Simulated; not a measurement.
A series of calculations on TiO2

Part 1: Relaxation

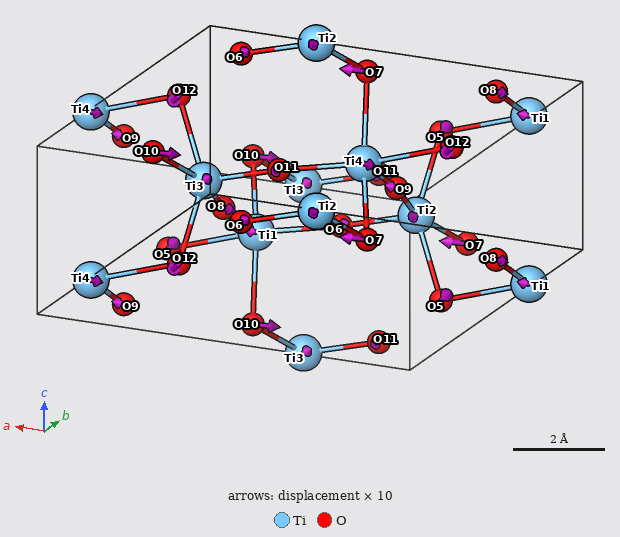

This is a relaxation of crystalline TiO2 (set up in I4/m). The starting structure is drawn; purple arrows show the displacements, magnified 10 times.

The picture is a ball-and-stick view of the conventional cell (2 times the calculation's cell), seen from a free direction. Lengths and directions refer to the drawn axes.

Case: equal strain along all axes, cell held, atoms relaxed: +4.0 %.

Method: DFT r2SCAN, scalar-relativistic, plane waves, PAW. Settings: plane-wave cutoff 500 eV; k-point mesh 8 × 8 × 8; occupations gaussian; smearing width 0.02 eV; no spin polarisation; atoms relaxed in a fixed cell; force threshold 0.008 eV/Å; at most 40 steps.

> What did the optimiser do to the structure, and how much energy did it gain?

The largest moves, 0.067 Å, are those of O5, O7, O10 and O12. O10 goes roughly along −a. Largest moves by element: O 0.067 Å, Ti 0.034 Å. The cell doesn't change. Among the contacts that change: Ti1–O5 2.239 → 2.174 Å, Ti1–O8 1.809 → 1.752 Å, Ti1–O6 1.916 → 1.964 Å, Ti1–O10 2.032 → 2.041 Å. Among the angles between lasting bonds that change: Ti2–O7–Ti4 102.3° → 104.6°, O7–Ti4–O11 95.5° → 93.3°, O7–Ti4–O9 103.3° → 105.5°. The space group stays I4/m (No. 87). Over 5 accepted moves (6 points after the start) the energy falls by 55.2 meV per cell of the calculation. The largest force component goes from 0.5 to 0.0013 eV/Å. The line search rejected the trial step at point 4 of the run, counted from 0.

Part 2: Relaxation

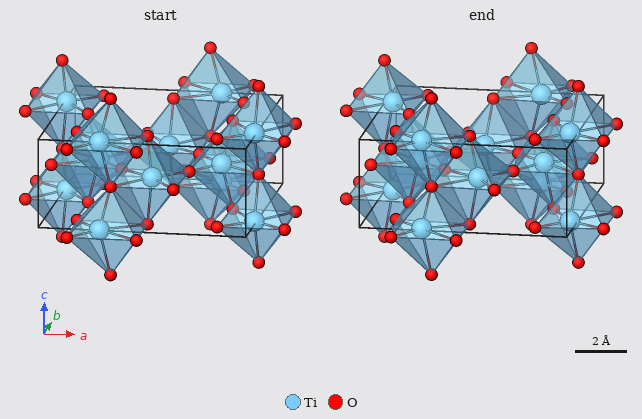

The structure of a crystal of TiO$_{2}$ (set up in I4/m) before (left) and after (right) a relaxation, at one scale.

Style: polyhedral. Shown: the conventional cell (2 times the calculation's cell), slightly off an axis. Lengths and directions refer to the drawn axes.

Case: equal strain along all axes, cell held, atoms relaxed: -4.0 %.

Theory: DFT r2SCAN, scalar-relativistic, plane waves, PAW.

Input file:
```yaml
crystal:
  lattice:
    - [-4.1749466441, 4.1749466441, 1.8056446445]
    - [4.1749466441, -4.1749466441, 1.8056446445]
    - [4.1749466441, 4.1749466441, -1.8056446445]
  atoms:
    - { symbol: Ti, position: [0.2925816266, 0.0107400472, 0.3033216738] }
    - { symbol: Ti, position: [0.0107400472, 0.7074183734, 0.7181584206] }
    - { symbol: Ti, position: [0.9892599528, 0.2925816266, 0.2818415794] }
    - { symbol: Ti, position: [0.7074183734, 0.9892599528, 0.6966783262] }
    - { symbol: O, position: [0.499428441, 0.1511821606, 0.6506106016] }
    - { symbol: O, position: [0.1663083689, 0.8422511856, 0.0085595545] }
    - { symbol: O, position: [0.1511821606, 0.500571559, 0.6517537196] }
    - { symbol: O, position: [0.1577488144, 0.1663083689, 0.3240571833] }
    - { symbol: O, position: [0.8422511856, 0.8336916311, 0.6759428167] }
    - { symbol: O, position: [0.8488178394, 0.499428441, 0.3482462804] }
    - { symbol: O, position: [0.8336916311, 0.1577488144, 0.9914404455] }
    - { symbol: O, position: [0.500571559, 0.8488178394, 0.3493893984] }
basis:
  ecutwfc: 500
kpoints:
  mp_grid: { grid: [8, 8, 8] }
hamiltonian:
  xc: r2scan
scf:
  occupations: { method: gaussian, width: 0.02 }
output:
  forces: true
  stress: true
  eigenvalues: true
relax:
  adjacent_minimum: "off"
  f_tol: 0.008
  max_steps: 40
```

Launched with:
```bash
dft run input.yaml --threads 2 --pin off --max-ram 5120MiB --backend cpu --events-out ev --progress --plain --runs-dir out
```

### Describe what moved and what it gained.

The energy falls by 77.2 meV per cell of the calculation in 6 accepted moves (7 points after the start). Largest force component: 0.52 eV/Å at the start, 0.0074 eV/Å at the end. 1 step only repeated the SCF at the same geometry. The largest moves, 0.22 Å, are those of Ti1, Ti2, Ti3 and Ti4. Ti1 goes along +a. By element the largest moves are Ti 0.22 Å, O 0.15 Å. The lattice vectors keep their values. Among the contacts that change: Ti1–O12 2.201 → 2.303 Å, Ti1–O5 2.088 → 2.011 Å, Ti1–O6 1.758 → 1.804 Å, Ti1–Ti2 3.046 → 3.060 Å. Among the angles between lasting bonds that change: O9–Ti4–O12 96.7° → 107.7°, O5–Ti4–O9 168.8° → 179.7°, O11–Ti4–O12 161.0° → 150.9°. The space group stays I4/m (No. 87).

Part 3: Series

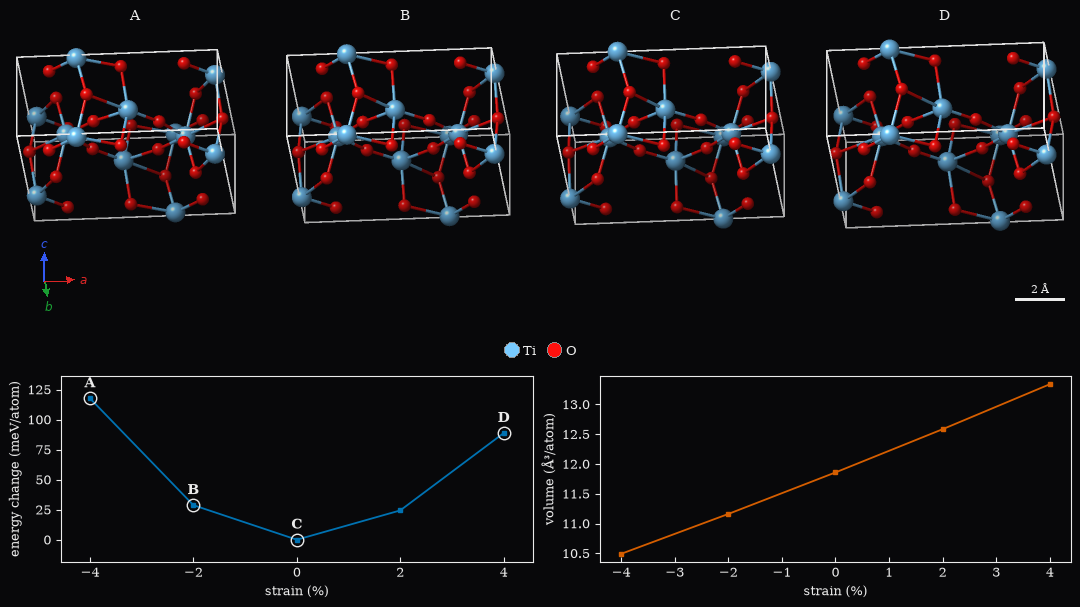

Members of a series of calculations on crystalline TiO2 (set up in I4/m), marked on the first curve. Style: ball-and-stick. Shown: the conventional cell (2 times the calculation's cell), from a free direction. Lengths and directions refer to the drawn axes.

Level of theory: DFT r2SCAN, scalar-relativistic, plane waves, PAW. (plane-wave cutoff 500 eV; k-point mesh 8 × 8 × 8; occupations gaussian; smearing width 0.02 eV; no spin polarisation)

Describe the series.

Answer. Equal strain along all axes, cell held, atoms relaxed. A (strain −4.0 %): energy change 118 meV/atom, volume 10.49 Å³ per atom. B (strain −2.0 %): energy change 28.7 meV/atom, volume 11.16 Å³ per atom. C (strain 0.0 %): energy change 0.0 meV/atom, volume 11.86 Å³ per atom. D (strain 4.0 %): energy change 88.7 meV/atom, volume 13.34 Å³ per atom. The rest compares A with D. The volume changes by +27.1 %, with a = b 8.350 → 9.046 Å (+8.3 %), c 3.611 → 3.912 Å (+8.3 %). Some distances before and after: O–Ti 2.303 → 2.540 Å, O–Ti 1.878 → 2.041 Å, O–Ti 2.011 → 2.174 Å.

Wall times with 12 atoms in the input, where recorded: r2SCAN single point, 28 s; r2SCAN relaxation (4 runs), 2.3 to 6 min each. They ran on 2 threads of Intel Xeon 6975P-C (Granite Rapids). This isn't a like-for-like benchmark. The hosts were shared, so the times are rough. The program was a development build.
